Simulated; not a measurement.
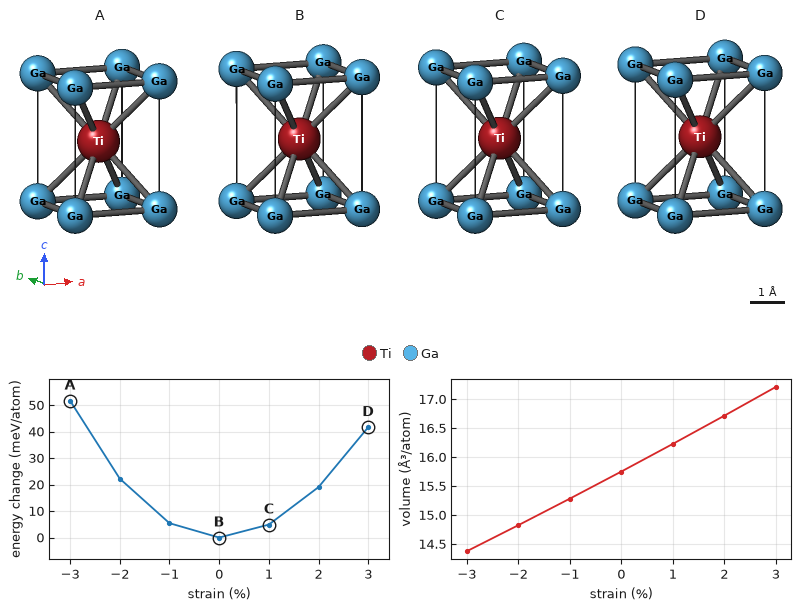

Members of a series of calculations on a crystal of TiGa (set up in P4/mmm), marked on the first curve. Style: ball-and-stick. Shown: the cell of the calculation, slightly off an axis.

Computed with DFT PBE, scalar-relativistic, plane waves, PAW. (plane-wave cutoff 420 eV; k-point mesh 14 × 14 × 10; occupations gaussian; smearing width 0.1 eV; no spin polarisation)

Q: Describe the series.

A: Equal strain along all axes, cell held, atoms relaxed. A (strain −3.0 %): energy change 51.7 meV/atom, volume 14.37 Å³ per atom. B (strain 0.0 %): energy change 0.0 meV/atom, volume 15.75 Å³ per atom. C (strain 1.0 %): energy change 4.9 meV/atom, volume 16.23 Å³ per atom. D (strain 3.0 %): energy change 41.7 meV/atom, volume 17.21 Å³ per atom. The rest compares A with D. The drawn cell changes as follows: a = b 2.733 → 2.902 Å (+6.2 %), c 3.850 → 4.088 Å (+6.2 %); the volume changes by +19.7 %. Some distances before and after: Ti–Ti 2.733 → 2.902 Å, Ga–Ga 2.733 → 2.902 Å, Ga–Ti 2.727 → 2.896 Å.

Run times: 7 of the runs behind this (PBE single point; inputs of 2 atoms) needed 5.1 to 6.9 s of wall time each (median 6.4 s), on one thread (processor not recorded). Launch command: `dft run input.yaml --threads 1 --pin off --max-ram 1331MiB --backend cpu --events-out ev --progress --plain --runs-dir out`. The program was a development build.
